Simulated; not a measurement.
System: NaMgF₃, space group Pm-3m (No. 221).

Input file:
```
crystal:
  lattice:
    - [3.950839, 0.0, 0.0]
    - [0.0, 3.950839, 0.0]
    - [0.0, 0.0, 3.950839]
  atoms:
    - { symbol: Mg, position: [0.5, 0.5, 0.5] }
    - { symbol: Na, position: [0.0, 0.0, 0.0] }
    - { symbol: F, position: [0.0, 0.5, 0.5] }
    - { symbol: F, position: [0.5, 0.0, 0.5] }
    - { symbol: F, position: [0.5, 0.5, 0.0] }
hamiltonian:
  xc: pbe
  pseudopotentials: { kind: paw }
kpoints:
  mp_grid: { grid: [6, 6, 6] }
scf:
  occupations: { method: fixed }
output:
  eigenvalues: true
dielectric:
  method: response
```

Command:
```bash
dft run input.yaml --threads 2 --pin off --max-ram 5632MiB --backend cpu --events-out ev --progress --plain --runs-dir out
```

Computed with an electronic-structure code: Born effective charges by linear response at the zone centre, in units of the proton charge, Cartesian axes of the given cell; plane-wave DFT, no spin polarisation. Level: PBE.

- k mesh: 6×6×6
- occupations: fixed
- potentials: built-in PAW
- wave cutoff: 420 eV
- density cutoff: 1680 eV
- program settings: xc grid level 2, xc grid task field_response

Predict the mean Born effective charge of each atom. The cases: Mg; Na; F 1; F 2; F 3.

The largest in size is that of Mg, 1.94 e, and the charges add up to 0.00 e. F 1, F 2 and F 3 are equally anisotropic; for F 1: its diagonal components run from −1.30 to −0.89 e.

| atom | mean Born effective charge (e) | Born charge xx (e) | Born charge zz (e) |
| --- | --- | --- | --- |
| Mg | 1.936 | 1.936 | 1.936 |
| Na | 1.142 | 1.142 | 1.142 |
| F 1 | −1.026 | −1.298 | −0.890 |
| F 2 | −1.026 | −0.890 | −0.890 |
| F 3 | −1.026 | −0.890 | −1.298 |

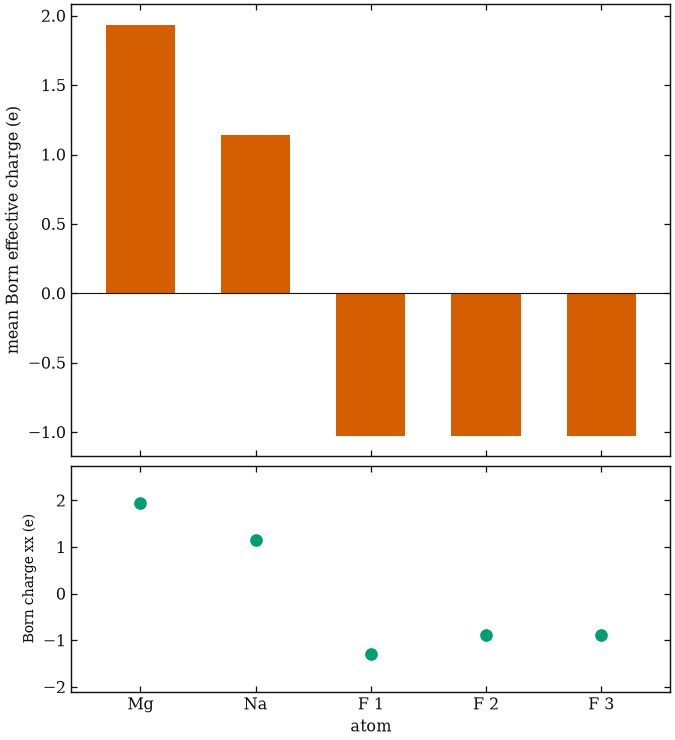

The run behind this (5 atoms in its input) took 29 s of wall time on 2 threads of Intel Xeon at 2.5 GHz (Skylake/Cascade Lake), with a peak memory of 0.5 GiB. The host was shared, and the program was a development build.
